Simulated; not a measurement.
Here is a crystal structure:

```xyz
28
Lattice="5.0192 0.0000 0.0000 0.0000 7.0484 0.0000 0.0000 0.0000 5.0339" Properties=species:S:1:pos:R:3 pbc="T T T"
Al    0.0000    3.5242    0.0000
Al    2.5096    0.0000    2.5170
Al    0.0000    0.0000    0.0000
Al    2.5096    3.5242    2.5170
H     1.3223    1.7621    1.4789
H     3.8319    1.7621    1.0381
H     3.6970    5.2863    3.5550
H     1.1874    5.2863    3.9958
H     0.0000    0.0000    2.5170
H     2.5096    3.5242    0.0000
H     0.0000    3.5242    2.5170
H     2.5096    0.0000    0.0000
H     1.7498    1.7621    4.2926
H     4.2595    1.7621    3.2582
H     3.2694    5.2863    0.7413
H     0.7598    5.2863    1.7757
O     2.2216    1.7621    1.8936
O     4.7312    1.7621    0.6234
O     2.7976    5.2863    3.1403
O     0.2880    5.2863    4.4105
O     1.6981    0.5176    4.2720
O     4.2077    3.0065    3.2789
O     3.3212    4.0418    0.7619
O     0.8116    6.5307    1.7550
O     3.3212    6.5307    0.7619
O     0.8116    4.0418    1.7550
O     1.6981    3.0065    4.2720
O     4.2077    0.5176    3.2789
```

### Describe what this structure looks like.

The structure is one of AlH3O3. Its lattice is primitive orthorhombic, its space group Pnma (No. 62). One cell contains 4 Al, 12 H, 12 O, 28 atoms in all. Coordination numbers (contacts within bonding distance): Al 6, H 1 to 2 (mean 1.7) and O 3 to 4 (mean 3.7).

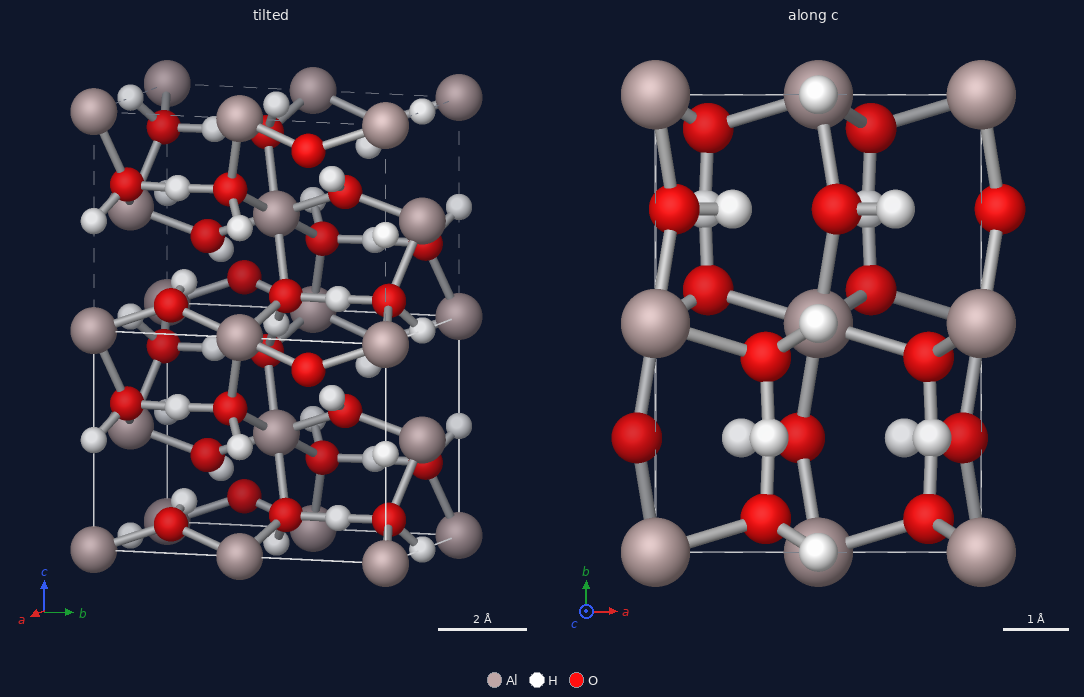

View slightly off an axis and along the c axis, drawn as a ball-and-stick model. The drawing covers 1×1×2 cells, and the solid lines enclose one conventional unit cell. Colours: aluminium light grey, hydrogen white, oxygen red.

Starting structure: a structure listed in the Materials Project. Earlier steps of the study may have refined or changed the cell and positions. An electronic-structure calculation with the program was run on it.

Time and hardware: the run behind this (28 atoms in its input) took 24 s of wall time on one thread of Arm Neoverse V2. Command: `dft run input.yaml --threads 1 --pin off --max-ram 2560MiB --backend cpu --events-out ev --progress --plain --runs-dir out`. The host was shared, so the time is rough. The program was a development build.
